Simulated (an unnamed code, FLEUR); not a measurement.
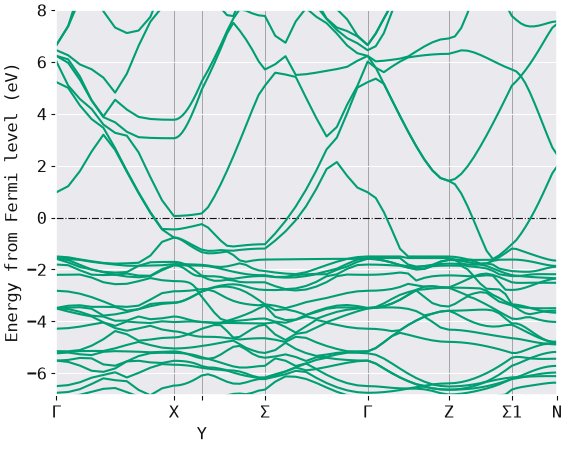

Band structure. Energies are counted from the Fermi level. The path runs straight from each named point to the next.

Which of these calculations gave it?
A. Au₃Cu, space group I4/mmm (No. 139), 4 atoms in the primitive cell (a = 3.981 Å, c = 8.164 Å (tetragonal axes)); r2SCAN
B. Sn, space group Immm, 1 atom in the primitive cell (a = 3.41 Å, b = 3.41 Å, c = 3.41 Å, α = 119.08°, β = 117.16°, γ = 93.29°); LDA
C. SbAs, space group R3m, 2 atoms in the primitive cell (a = 4.065 Å, c = 11.150 Å (hexagonal axes)); LDA

A. A metal: 2 bands cross the Fermi level along this path. At Σ1 the nearest levels lie 1.03 eV below and 5.08 eV above the Fermi level. A body-centred tetragonal lattice: the path Γ–X–Y–Σ–Γ–Z–Σ1–N runs through the special points of its Brillouin zone.

Method: r2SCAN, all-electron LAPW, no spin polarisation, no spin-orbit coupling, 9×9×9 k mesh, Fermi-Dirac smearing of 0.05 eV (unnamed code).

Spin-orbit coupling is left out, which matters for Au. The k mesh is thin for a metal, so its Fermi level is uncertain. The cell comes from a database of computed structures, and whether it is the stable form of this composition wasn't checked. Bands are joined in order of energy, so crossings between the computed points show as kinks or gaps. In reduced coordinates of the cell that was run, X is (0, 0, 0.5), Y is (−0.119, 0.119, 0.5), Σ is (−0.309, 0.309, 0.309), Z is (0.5, 0.5, −0.5), Σ1 is (0.309, 0.691, −0.309) and N is (0, 0.5, 0).

Wall times: LDA band structure in the unnamed code (2 atoms), 10 s on 2 threads of Intel Xeon Platinum 8259CL (Skylake/Cascade Lake); r2SCAN band structure in the unnamed code (4 atoms), 75 s on 2 threads of AMD EPYC 7R43 (Zen 3). The times give a sense of scale, and aren't a controlled comparison. The hosts were shared, so the times are rough. The unnamed code was a development build.
